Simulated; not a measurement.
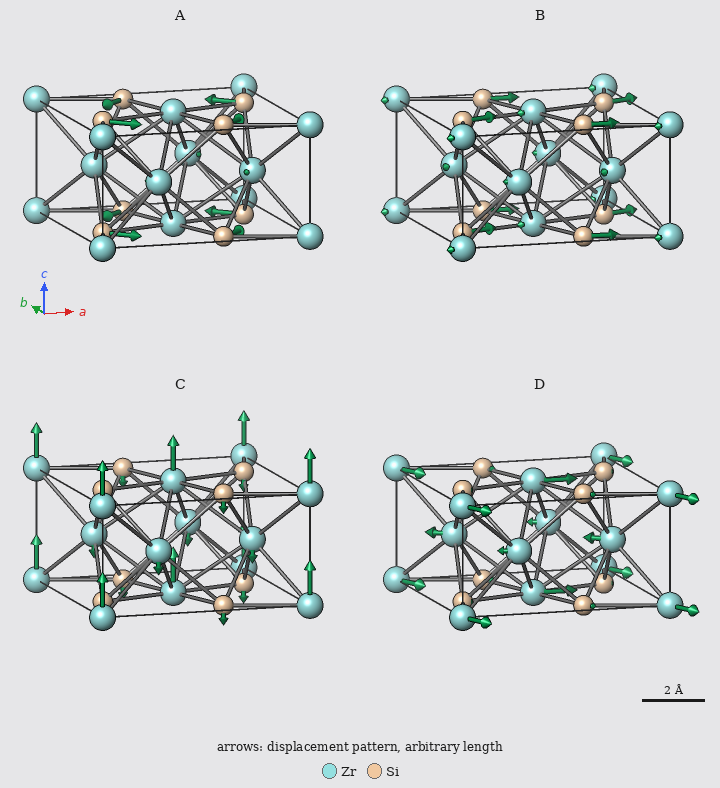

Four optical modes of crystalline Zr3Si2 at the zone centre, in no order (one member of each degenerate set). Displacements are drawn as green arrows; their common scale and sign are arbitrary. Style: ball-and-stick. Shown: the cell of the calculation, slightly off an axis.

Method: DFT r2SCAN, scalar-relativistic, plane waves, PAW. Settings: plane-wave cutoff 500 eV; k-point mesh 6 × 6 × 10; occupations gaussian; smearing width 0.15 eV; no spin polarisation.

Q: Order them from the lowest to the highest frequency (imaginary ones first).

A: C (171 cm⁻¹), D (202 cm⁻¹), B (305 cm⁻¹), A (382 cm⁻¹). C, A₂u: The Zr (2a) sublattice moves against the Zr (4h) and Si sublattices, along c; the kinetic energy is shared as Zr 95 %, Si 5 %. D, E_u: The kinetic energy is shared as Zr 99 %, Si 1 %. B, E_u: The kinetic energy is shared as Si 81 %, Zr 19 %. A, A₁g: The Zr (2a) atoms stay at rest; atoms of one kind move against one another, with no net shift of any sublattice; it stretches short Si–Si bonds (2.45 Å); the kinetic energy is shared as Si 94 %, Zr 6 %. The crystal is metallic in this run.

The r2SCAN phonon run behind this took 11 min of wall time on 2 threads of virtual AMD Turin (Zen 5), with a peak memory of 2.4 GiB. Command: `dft run input.yaml --threads 2 --pin off --max-ram 5120MiB --backend cpu --events-out ev --progress --plain --runs-dir out`. The host was shared with other jobs. The program was a development build.
